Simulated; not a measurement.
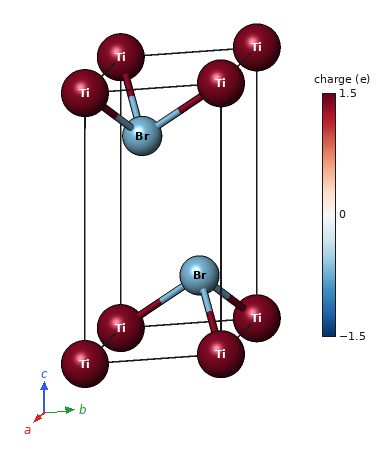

The image is a ball-and-stick drawing of a crystal, viewed slightly off an axis. The edges of the simulation cell are marked. The atoms of this TiBr2 cell are coloured by their Bader charge.

Calculation details: DFT PBE, scalar-relativistic, plane waves, PAW; a kinetic-energy cutoff of 420 eV, a 12×12×6 k-point grid, Gaussian smearing of 0.1 eV, collinear spins. The state is ferromagnetic.

Describe the charge distribution among the elements.

Most positive: Ti; most negative: Br. Charges: about Ti +1.4 e; Br -0.7 e.

The cell started as a structure as deposited in the Crystallography Open Database. Earlier steps of the study, as a rule a relaxation of our own, may have changed the cell and positions, so they can lie some per cent off the listed ones. The program was used for an electronic-structure calculation on it.

Time and hardware: the run behind this (3 atoms in its input, 2 SCF iterations) took 55 s on one thread of Arm Neoverse V2, with a peak memory of 0.54 GiB. The host was shared, and the program was a development build.
